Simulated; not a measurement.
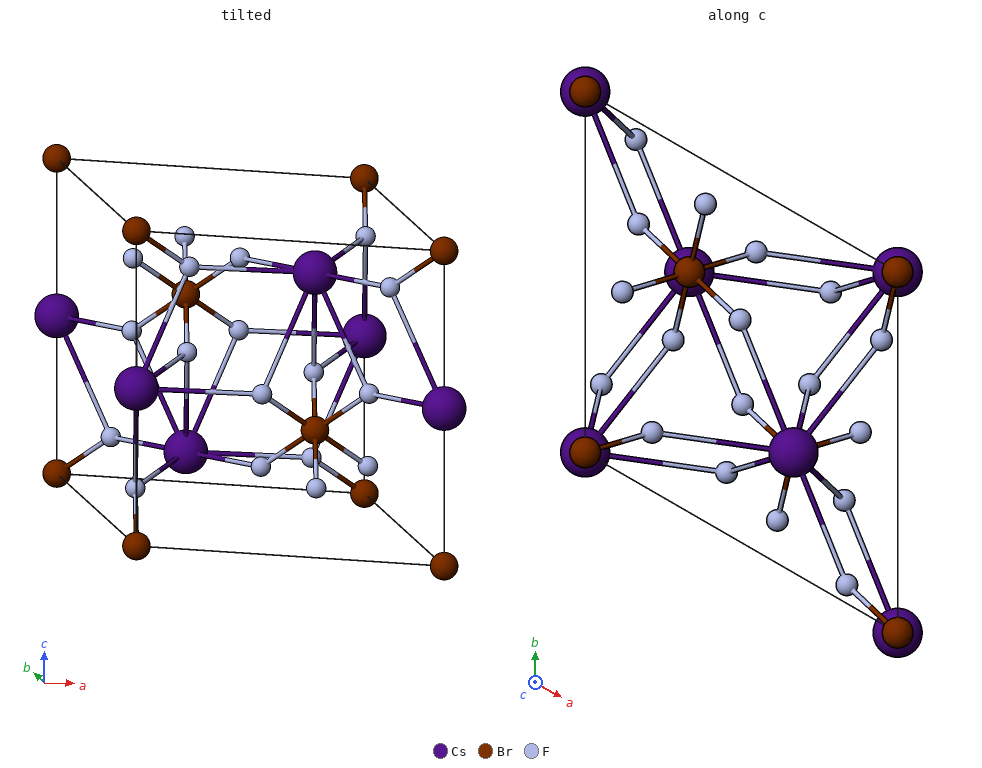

Drawn in the ball-and-stick manner and seen slightly off an axis and along the c axis. The frame is the conventional unit cell; atoms at its boundary are shown with their periodic copies.

CsBrF₆, space group R-3 (No. 148), a = 7.874 Å, b = 7.874 Å, c = 7.996 Å, α = 90.00°, β = 90.00°, γ = 120.00°. The structure comes from a structure as deposited in the Crystallography Open Database. Earlier steps of the study, as a rule a relaxation of our own, may have changed the cell and positions, so they can lie some per cent off the listed ones. A calculation with the program used it as input.

This one geometry was computed with an electronic-structure code (DFT, plane waves, PAW) at five levels of theory: PBE with spin-orbit coupling, PBE, HSE06, r2SCAN and PBE0. It was relaxed beforehand with r2SCAN.

**Which level gives the highest pressure at this volume, and what does that say about its equilibrium volume?**

Highest: PBE with spin-orbit coupling (2.9 GPa) and PBE (2.9 GPa), which points to the largest equilibrium volume. Lowest, with the smallest volume: HSE06 (-1.0 GPa) and PBE0 (-1.0 GPa). Levels within 0.5 GPa of each other can't be told apart.

**How does the band gap change with the level of theory?**

PBE with spin-orbit coupling: a gap of 3.88 eV, direct; PBE: a gap of 4.10 eV, direct; r2SCAN: a gap of 4.33 eV, direct; HSE06: a gap of 5.26 eV, direct; PBE0: a gap of 6.02 eV, direct.

**Collect the results in a table.**

| level | cutoff (eV) | k-mesh of the run's cell | gap (eV) | pressure (GPa) |
| --- | --- | --- | --- | --- |
| PBE with spin-orbit coupling | 420 | 6×6×6 | 3.88 | 2.9 |
| PBE | 420 | 6×6×6 | 4.10 | 2.9 |
| HSE06 | 420 | 4×4×4 | 5.26 | -1.0 |
| r2SCAN | 500 | 6×6×6 | 4.33 | 0.0 |
| PBE0 | 420 | 4×4×4 | 6.02 | -1.0 |

Gaps are taken on the k-mesh, the band path or extra points of each run.

Time and hardware: 5 timed runs behind this (inputs of 8 atoms) needed 6.8 to 47 s of wall time each (median 16 s), on 2 threads of AMD EPYC 7R13 (Zen 3), plus one NVIDIA H100 GPU for 3 of the runs. For example: PBE band structure, 6.8 s on 2 threads; r2SCAN single point, 12 s on 2 threads; PBE0 single point, 39 s on one NVIDIA H100 GPU, with 2 threads; HSE06 single point, 47 s on one NVIDIA H100 GPU, with 2 threads. The times give a sense of scale, and aren't a controlled comparison. The hosts were shared with other jobs. The program was a development build.
